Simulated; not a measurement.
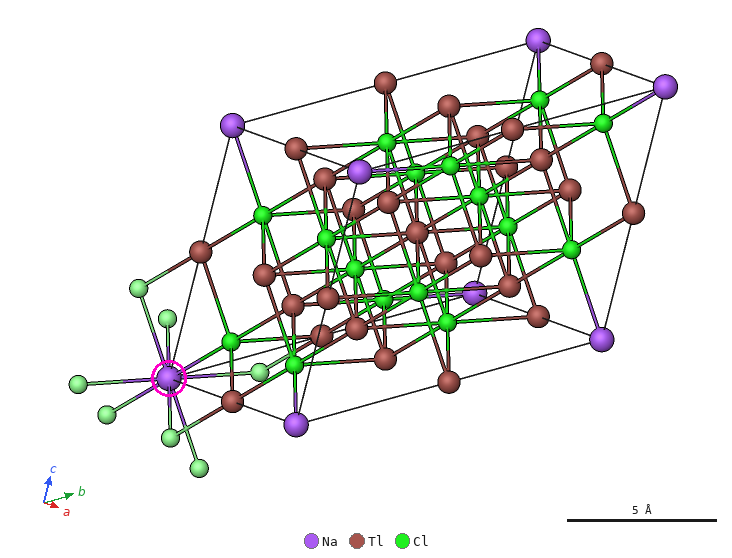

Shown here is a ball-and-stick view of the crystal, taken slightly off an axis. The lines enclose the simulation cell; boundary atoms appear with their images. The neighbours of the ringed atom that lie outside the box are added in fainter colours.

The cell is given by a = 10.85 Å, b = 10.85 Å, c = 10.85 Å, α = 60.00°, β = 60.00°, γ = 60.00°.

The composition is NaTl$_{15}$Cl$_{16}$.

Question: State the lattice type.

Answer: Face-centred cubic.

Question: What is the environment of the ringed atom?

Answer: It is the only sodium atom in the cell, bonded to eight Cl in a cubic arrangement at about 3.3 Å.

Question: Which atoms are bonded to Tl?

Answer: Eight Cl in a cubic arrangement at about 3.3 Å.

Question: Describe the bonded network.

Answer: The bonds build a three-dimensional framework.

The initial geometry was a structure listed in the Materials Project, repeated into a supercell with a point defect put in. Earlier steps of the study may have refined or changed the cell and positions. It went into a calculation with the program.

Cost: the run behind this (32 atoms in its input) took 43 s of wall time on one thread of Arm Neoverse V2, with a peak memory of 1.3 GiB. Command: `dft run input.yaml --threads 1 --pin off --max-ram 3072MiB --backend cpu --events-out ev --progress --plain --runs-dir out`. The host was shared, and the program was a development build.
